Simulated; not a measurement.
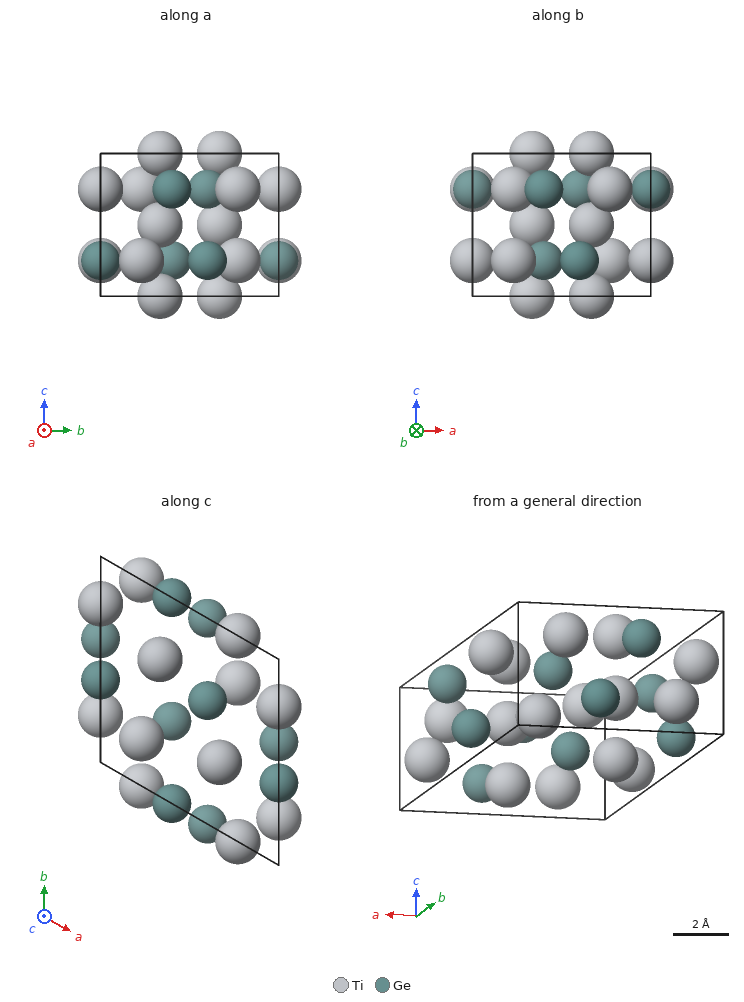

An orthographic spheres-only view of the structure, along the a axis, along the b axis, along the c axis and from a general direction. The frame is the conventional unit cell; atoms at its boundary are shown with their periodic copies.

Q: Work out the formula from the picture.

A: Ti5Ge3. The cell holds 10 Ti, 6 Ge, counting shared atoms by their share.

Q: State the lattice type.

A: Primitive hexagonal.

Q: State the space group and its number.

A: P6_3/mcm (No. 193), with Ti on 4d, Ti on 6g and Ge on 6g.

The cell started as a structure as deposited in the Crystallography Open Database. Earlier steps of the study, as a rule a relaxation of our own, may have changed the cell and positions, so they can lie some per cent off the listed ones. The program was used for an electronic-structure calculation on it.

At this level of theory the run's own cell isn't at rest (stretched, at -4 GPa and force components up to 1.0 eV/Å), so its distances can differ from those at equilibrium, the more so the softer the solid.

Timing: the PBEsol single point behind this (16 atoms in its input) took 21 s of wall time on 4 threads of Intel Xeon at 2.7 GHz, with a peak memory of 1.6 GiB. The host was shared, so the time is rough. The program was a development build.
